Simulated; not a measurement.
## Run report: TiSi2, geometry relaxation (part 2 of 2)

Continued. System: TiSi2 (Cmcm, 12 atoms in the cell). Method: DFT PBE, scalar-relativistic, plane waves, PAW, no spin polarisation; cutoff 420 eV, 10×4×10 k-mesh, Gaussian smearing of 0.1 eV. The structure derives from a Materials Project entry. It belongs to a series of runs on one base structure; here: equal strain along all axes, cell held, atoms relaxed: +2.0 %.

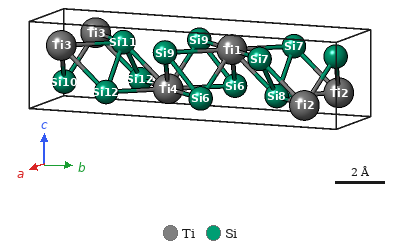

The geometry at step 3 of the log (ball-and-stick view of the cell of the calculation, seen slightly off an axis; atoms are numbered from 1 in the order of the input).

### Output, continued
```
--- Stress (GPa, compression-positive) ---
       -7.415860       0.000000       0.000000
        0.000000      -5.495704       0.000000
        0.000000       0.000000      -8.024536
  P = ⅓ Tr σ = -6.9787 GPa (-69.787 kbar)
--- Band table (eV; the first three rows and the last of 108) ---
  k-point 0: bands = ["-45.0746", "-45.0745", "-45.0686", "-45.0685", "-21.3926", "-21.3884", "-21.3730", "-21.3726", "-21.3637", "-21.3633", "-21.3605", "-21.3601", "-21.3423", "-21.3419", "-21.3343", "-21.3300", "-0.6814", "-0.1601", "0.2613", "1.3519", "3.7145", "5.5501", "6.7585", "8.5990", "8.8034", "8.9894", "9.0213", "9.1126", "9.1300", "9.3772", "9.3918", "9.5522", "9.6049", "9.8842", "9.8979", "9.9485", "10.0068", "10.8286", "12.2973", "12.3559", "12.3667", "12.5115", "12.6253", "12.6654", "12.7368", "12.7478", "12.7529", "13.1800", "13.3644", "13.7785", "13.7867", "14.2855"]
  k-point 1: bands = ["-45.0742", "-45.0741", "-45.0685", "-45.0684", "-21.3915", "-21.3878", "-21.3724", "-21.3720", "-21.3657", "-21.3656", "-21.3635", "-21.3632", "-21.3459", "-21.3459", "-21.3335", "-21.3299", "-0.5691", "-0.0536", "0.3712", "1.4482", "3.8127", "5.5931", "6.7767", "7.4841", "7.7744", "8.4052", "8.4646", "9.1957", "9.1971", "9.5204", "9.5295", "9.8600", "9.8920", "9.9710", "9.9815", "10.2387", "10.2840", "11.2004", "11.8930", "12.1310", "12.4232", "12.5371", "12.5578", "12.5798", "12.7318", "12.7718", "12.8194", "13.5246", "13.6078", "13.7768", "13.8543", "13.8769"]
  k-point 2: bands = ["-45.0731", "-45.0731", "-45.0683", "-45.0682", "-21.3898", "-21.3879", "-21.3787", "-21.3780", "-21.3706", "-21.3703", "-21.3631", "-21.3628", "-21.3548", "-21.3535", "-21.3333", "-21.3308", "-0.2346", "0.2644", "0.6978", "1.7362", "4.0644", "5.5644", "6.1002", "6.1135", "7.2406", "7.2847", "7.4267", "9.2695", "9.3746", "9.4431", "9.7886", "9.8672", "9.9305", "10.0879", "10.1213", "10.4293", "11.0392", "11.2702", "11.5328", "11.7144", "12.1953", "12.3077", "12.4634", "12.4875", "12.6917", "13.0313", "13.2641", "13.2776", "13.8590", "13.9702", "13.9711", "13.9728"]
  k-point 107: bands = ["-45.0663", "-45.0663", "-45.0663", "-45.0663", "-21.4136", "-21.4136", "-21.4136", "-21.4136", "-21.3986", "-21.3986", "-21.3986", "-21.3986", "-21.3416", "-21.3416", "-21.3416", "-21.3416", "3.4326", "3.4326", "3.4326", "3.4326", "4.4585", "4.4585", "4.4585", "4.4585", "5.9438", "5.9438", "5.9438", "5.9438", "8.0196", "8.0196", "8.0196", "8.0196", "8.8128", "8.8128", "8.8128", "8.8128", "9.6415", "9.6415", "9.6415", "9.6415", "13.5148", "13.5148", "13.5148", "13.5148", "13.6049", "13.6049", "13.6049", "13.6049", "14.2487", "14.2487", "14.2487", "14.2487"]
--- Relaxed structure (4 steps of the walk, 4 accepted, 0 SCFs on fresh bases) ---
  F+E_penalty+E_count = -15091.70104154 eV   max|allowed force component| = 1.541e-3 eV/Å
  atoms:
    - { symbol: Ti, position: [0.5, 0.6040324192500659, 0.7499999999999999] }
    - { symbol: Ti, position: [0.0, 0.8959675807499341, 0.24999999999999994] }
    - { symbol: Ti, position: [0.0, 0.10403241925006579, 0.7499999999999999] }
    - { symbol: Ti, position: [0.5, 0.39596758074993416, 0.24999999999999994] }
    - { symbol: Si, position: [0.5, 0.9419332652906117, 0.7499999999999999] }
    - { symbol: Si, position: [0.0, 0.558066734709388, 0.24999999999999994] }
    - { symbol: Si, position: [0.0, 0.7500775444820109, 0.7499999999999999] }
    - { symbol: Si, position: [0.5, 0.7499224555179889, 0.24999999999999994] }
    - { symbol: Si, position: [0.0, 0.44193326529061194, 0.7499999999999999] }
    - { symbol: Si, position: [0.5, 0.05806673470938797, 0.24999999999999994] }
    - { symbol: Si, position: [0.5, 0.2500775444820109, 0.7499999999999999] }
    - { symbol: Si, position: [0.0, 0.24992245551798903, 0.24999999999999994] }
```

### Trajectory as extended XYZ (Å, eV, eV/Å), 4 frames, from step=1 to step=4
```
12
Lattice="3.6186 0.0000 0.0000 0.0000 13.8319 0.0000 0.0000 0.0000 3.6508" Properties=species:S:1:pos:R:3:forces:R:3 step=1 energy=-15091.69294
Ti    1.8093    8.3431    2.7381    0.0000   0.1488   0.0000
Ti    0.0000   12.4047    0.9127    0.0000  -0.1488   0.0000
Ti    0.0000    1.4272    2.7381    0.0000   0.1488   0.0000
Ti    1.8093    5.4888    0.9127    0.0000  -0.1488   0.0000
Si    1.8093   13.0138    2.7381    0.0000   0.1509   0.0000
Si    0.0000    7.7341    0.9127    0.0000  -0.1509   0.0000
Si    0.0000   10.3763    2.7381    0.0000  -0.0111   0.0000
Si    1.8093   10.3715    0.9127    0.0000   0.0111   0.0000
Si    0.0000    6.0978    2.7381    0.0000   0.1509   0.0000
Si    1.8093    0.8181    0.9127    0.0000  -0.1509   0.0000
Si    1.8093    3.4604    2.7381    0.0000  -0.0111   0.0000
Si    0.0000    3.4556    0.9127    0.0000   0.0111   0.0000
12
Lattice="3.6186 0.0000 0.0000 0.0000 13.8319 0.0000 0.0000 0.0000 3.6508" Properties=species:S:1:pos:R:3:forces:R:3 step=2 energy=-15091.69842
Ti    1.8093    8.3623    2.7381    0.0000  -0.0999   0.0000
Ti    0.0000   12.3855    0.9127    0.0000   0.0999   0.0000
Ti    0.0000    1.4464    2.7381    0.0000  -0.0999   0.0000
Ti    1.8093    5.4696    0.9127    0.0000   0.0999   0.0000
Si    1.8093   13.0215    2.7381    0.0000   0.0759   0.0000
Si    0.0000    7.7263    0.9127    0.0000  -0.0759   0.0000
Si    0.0000   10.3752    2.7381    0.0000  -0.0020   0.0000
Si    1.8093   10.3726    0.9127    0.0000   0.0020   0.0000
Si    0.0000    6.1056    2.7381    0.0000   0.0759   0.0000
Si    1.8093    0.8104    0.9127    0.0000  -0.0759   0.0000
Si    1.8093    3.4593    2.7381    0.0000  -0.0020   0.0000
Si    0.0000    3.4567    0.9127    0.0000   0.0020   0.0000
12
Lattice="3.6186 0.0000 0.0000 0.0000 13.8319 0.0000 0.0000 0.0000 3.6508" Properties=species:S:1:pos:R:3:forces:R:3 step=3 energy=-15091.70104
Ti    1.8093    8.3549    2.7381    0.0000  -0.0015   0.0000
Ti    0.0000   12.3929    0.9127    0.0000   0.0015   0.0000
Ti    0.0000    1.4390    2.7381    0.0000  -0.0015   0.0000
Ti    1.8093    5.4770    0.9127    0.0000   0.0015   0.0000
Si    1.8093   13.0287    2.7381    0.0000   0.0010   0.0000
Si    0.0000    7.7191    0.9127    0.0000  -0.0010   0.0000
Si    0.0000   10.3750    2.7381    0.0000   0.0010   0.0000
Si    1.8093   10.3729    0.9127    0.0000  -0.0010   0.0000
Si    0.0000    6.1128    2.7381    0.0000   0.0010   0.0000
Si    1.8093    0.8032    0.9127    0.0000  -0.0010   0.0000
Si    1.8093    3.4590    2.7381    0.0000   0.0010   0.0000
Si    0.0000    3.4569    0.9127    0.0000  -0.0010   0.0000
12
Lattice="3.6186 0.0000 0.0000 0.0000 13.8319 0.0000 0.0000 0.0000 3.6508" Properties=species:S:1:pos:R:3:forces:R:3 step=4 energy=-15091.70104
Ti    1.8093    8.3549    2.7381    0.0000  -0.0015   0.0000
Ti    0.0000   12.3929    0.9127    0.0000   0.0015   0.0000
Ti    0.0000    1.4390    2.7381    0.0000  -0.0015   0.0000
Ti    1.8093    5.4770    0.9127    0.0000   0.0015   0.0000
Si    1.8093   13.0287    2.7381    0.0000   0.0010   0.0000
Si    0.0000    7.7191    0.9127    0.0000  -0.0010   0.0000
Si    0.0000   10.3750    2.7381    0.0000   0.0010   0.0000
Si    1.8093   10.3729    0.9127    0.0000  -0.0010   0.0000
Si    0.0000    6.1128    2.7381    0.0000   0.0010   0.0000
Si    1.8093    0.8032    0.9127    0.0000  -0.0010   0.0000
Si    1.8093    3.4590    2.7381    0.0000   0.0010   0.0000
Si    0.0000    3.4569    0.9127    0.0000  -0.0010   0.0000
```

This output came from the following input.

### Input
```yaml
crystal:
  lattice:
    - [3.6185600116, 0.0, 0.0]
    - [0.0, 13.8318994731, 0.0]
    - [0.0, 0.0, 3.6508065827]
  atoms:
    - { symbol: Ti, position: [0.5, 0.603181052, 0.75] }
    - { symbol: Ti, position: [0.0, 0.896818948, 0.25] }
    - { symbol: Ti, position: [0.0, 0.103181052, 0.75] }
    - { symbol: Ti, position: [0.5, 0.396818948, 0.25] }
    - { symbol: Si, position: [0.5, 0.9408524757, 0.75] }
    - { symbol: Si, position: [0.0, 0.5591475243, 0.25] }
    - { symbol: Si, position: [0.0, 0.7501718639, 0.75] }
    - { symbol: Si, position: [0.5, 0.7498281361, 0.25] }
    - { symbol: Si, position: [0.0, 0.4408524757, 0.75] }
    - { symbol: Si, position: [0.5, 0.0591475243, 0.25] }
    - { symbol: Si, position: [0.5, 0.2501718639, 0.75] }
    - { symbol: Si, position: [0.0, 0.2498281361, 0.25] }
basis:
  ecutwfc: 420
kpoints:
  mp_grid: { grid: [10, 4, 10] }
hamiltonian:
  xc: pbe
scf:
  occupations: { method: gaussian, width: 0.1 }
output:
  forces: true
  stress: true
  eigenvalues: true
relax:
  adjacent_minimum: "off"
  f_tol: 0.008
  max_steps: 40
```

Command:
```bash
dft run input.yaml --threads 1 --pin off --max-ram 2560MiB --backend cpu --events-out ev --progress --plain --runs-dir out
```

### Key numbers

```csv
quantity,value
outcome,converged
space group (tolerance 0.01 Å),Cmcm (63)
electrons treated,80
free energy,−15091.7010 eV
Fermi energy,11.893 eV
gap on the k-point mesh,none (metallic)
pressure,−6.98 GPa
final volume,182.73 Å³
largest force (length of the vector) at the end,0.002 eV/Å
final cell,"a = 3.619 Å, b = 13.832 Å, c = 3.651 Å, α = 90.00°, β = 90.00°, γ = 90.00°"
hardware,"1 thread of Arm Neoverse V1, 24 GiB of memory available, shared host"
wall time,5.3 min
peak memory,0.92 GiB
```

The program warns: the SCF threshold is looser than advised for the printed stress. The cell is under a tension of 7.0 GPa at this level, so it is not at its volume of zero pressure.
